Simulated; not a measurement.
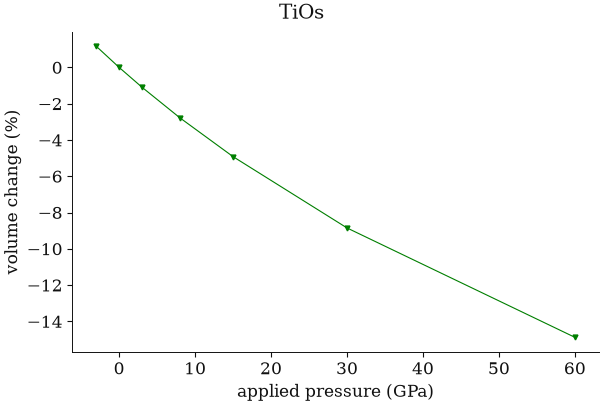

Plotted: volume change against applied pressure for TiOs, space group Pm-3m (No. 221).

The given structure:
```
Ti Os
1.0
     3.06210    0.00000    0.00000
     0.00000    3.06210    0.00000
     0.00000    0.00000    3.06210
Ti Os
1 1
Direct
  0.50000 0.50000 0.50000
  0.00000 0.00000 0.00000
```

Method: volume, enthalpy and cell of a crystal along a series of hydrostatic pressures at zero temperature, keeping its symmetry; changes are against the given cell; the k mesh follows the cell and the gap; plane waves with PAW datasets, Γ-centred k mesh; energies extrapolated to zero smearing. Level: PBEsol, no spin polarisation.

- wave cutoff: 420 eV
- occupations: Gaussian
- k mesh at zero pressure: 14×14×14
- smearing width at zero pressure: 0.1 eV

From this curve and the settings, what does the calculation give for the change of a and enthalpy change at the same points?

The change of a falls from 0.39 % at applied pressure −3 GPa to −5.23 % at 60 GPa. The enthalpy change rises from −0.27 eV/atom at applied pressure −3 GPa to 4.92 eV/atom at 60 GPa.

```csv
applied pressure (GPa),change of a (%),enthalpy change (eV/atom)
-3,0.39,-0.27
0,0.00,0.00
3,-0.37,0.27
8,-0.94,0.71
15,-1.67,1.31
30,-3.04,2.56
60,-5.23,4.92
```

Time and hardware: 7 timed runs behind this (inputs of 2 atoms) needed 13 to 21 s of wall time each (median 16 s), on one thread of Arm Neoverse V1 or Intel Xeon Platinum 8259CL (Skylake/Cascade Lake). For example: PBEsol cell relaxation, 20 s. The hosts were shared, so the times are rough. The program was a development build.
